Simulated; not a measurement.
System: Al8N8O (slab).

Input

```
crystal:
  lattice:
    - [3.1066653462, 0.0, 0.0]
    - [-1.5533326731, 5.6588905222, 0.0]
    - [0.0, 0.0, 27.3985055174]
  atoms:
    - { symbol: Al, position: [0.8812022549, 0.7624045098, 0.3102358994] }
    - { symbol: Al, position: [0.1500390224, 0.3000780449, 0.324634023] }
    - { symbol: "N", position: [0.7335254244, 0.4670508488, 0.3432030695] }
    - { symbol: "N", position: [0.002362192, 0.0047243839, 0.3576011932] }
    - { symbol: Al, position: [0.4942228604, 0.9884457207, 0.3966246411] }
    - { symbol: Al, position: [0.763059628, 0.5261192559, 0.4110227647] }
    - { symbol: "N", position: [0.3465460298, 0.6930920597, 0.4295918113] }
    - { symbol: "N", position: [0.6153827974, 0.2307655949, 0.4439899349] }
    - { symbol: Al, position: [0.10533182, 0.2106752594, 0.4844880024] }
    - { symbol: Al, position: [0.3748674851, 0.7497677032, 0.4995107481] }
    - { symbol: "N", position: [0.9576319056, 0.9152972193, 0.5148531471] }
    - { symbol: "N", position: [0.2276228734, 0.4553327393, 0.5295095667] }
    - { symbol: Al, position: [0.7135742102, 0.4272403535, 0.5697691] }
    - { symbol: Al, position: [0.9824514662, 0.9649829678, 0.5880257413] }
    - { symbol: "N", position: [0.5633137139, 0.1267107453, 0.5933641828] }
    - { symbol: "N", position: [0.8331436314, 0.6668418873, 0.6144818855] }
    - { symbol: O, position: [0.4098669922, 0.8201315066, 0.6115620182], spin: 2.0 }
basis:
  ecutwfc: 500
kpoints:
  mp_grid: { grid: [9, 5, 1] }
hamiltonian:
  xc: r2scan
scf:
  occupations: { method: gaussian, width: 0.05 }
output:
  forces: true
  eigenvalues: true
  populations: true
  write_density: true
  write_potential: true
  elf: true
  volumetric_format: npy
magnetization:
  spin_polarized: true
relax:
  adjacent_minimum: "off"
  f_tol: 0.03
  max_steps: 70
  constraints: [{ sites: [0, 1, 2, 3, 4, 5, 6, 7] }]
efield:
  axis: 3
  dipole_correction: true
  ramp_width: 0.04
```

Command:

```sh
dft run input.yaml --threads 2 --pin off --max-ram 5120MiB --backend cpu --events-out ev --progress --plain --runs-dir out
```

The fields are those of the run's last geometry, not of the input's.

Relaxed with some atoms or directions held in place (force components of up to 1.3 eV/Å remain); the program warned that a starting moment wasn't kept; spin-polarised.

These are results of DFT r2SCAN, scalar-relativistic, plane waves, PAW, not measurements.

> Predict the valence pseudo-density and electron localisation function between the atoms.

N–O (1.21 Å): the density is about 3.6 e/Å³ at the midpoint; the ELF peaks at about 0.85 between the atoms.

> Metal or insulator at this level of theory?

It is gapless in this calculation (a metal or semimetal).

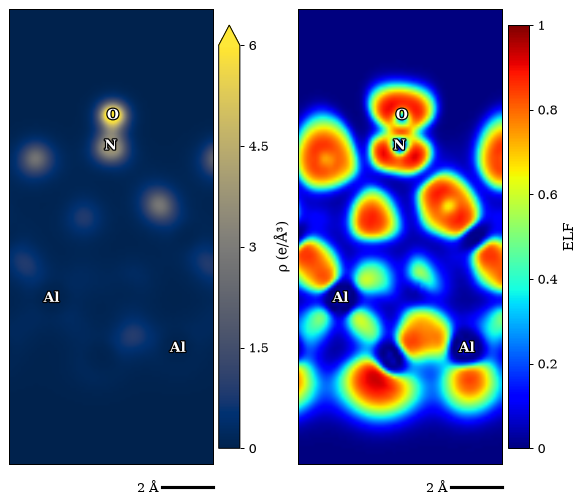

Computed valence pseudo-density and electron localisation function on the (110) plane of the calculation cell, a cut from vacuum to vacuum, in this order. Atoms just off the plane (Al, 0.3 Å away and N, 0.4 Å away) can leave unmarked features too.

Core electrons are frozen (PAW), and the valence fields are smoothed inside the atomic spheres.

The r2SCAN relaxation behind this (17 atoms in its input) took 52 min of wall time on 2 threads of Intel Xeon 6975P-C (Granite Rapids), with a peak memory of 2.6 GiB. The host was shared, and the program was a development build.
